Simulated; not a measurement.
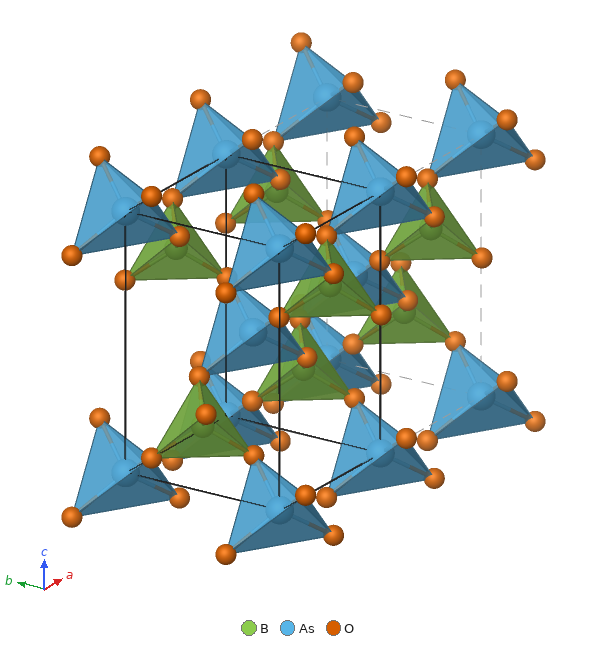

Polyhedral representation of a periodic structure, projected from a general direction. A block of 2×1×1 cells is shown, with one conventional unit cell in solid outline. Some neighbours outside the box are added.

BAsO4, space group I-4 (No. 82), a = 4.40 Å, b = 4.40 Å, c = 6.73 Å, α = 90.00°, β = 90.00°, γ = 90.00°.

Results below were computed with DFT LDA, scalar-relativistic, plane waves, PAW; the settings were E_cut = 420 eV, k-points about 0.25 Å⁻¹ apart, Gaussian smearing of 0.02 eV, no spin polarisation.

Is the electronic structure metallic or gapped?

An insulator at this level, with a gap of 4.74 eV.

What pressure does the cell stand under at this volume?

The computed pressure is 1.0 GPa (compressed: it would expand).

Origin of the cell: a structure as deposited in the Crystallography Open Database. Earlier steps of the study, as a rule a relaxation of our own, may have changed the cell and positions, so they can lie some per cent off the listed ones. It was run through an electronic-structure code as a DFT input.

Cost: the run behind this (6 atoms in its input, 3 SCF iterations) took 24 s on one thread of Arm Neoverse V2, with a peak memory of 0.41 GiB. The host was shared, so the time is rough. The program was a development build.
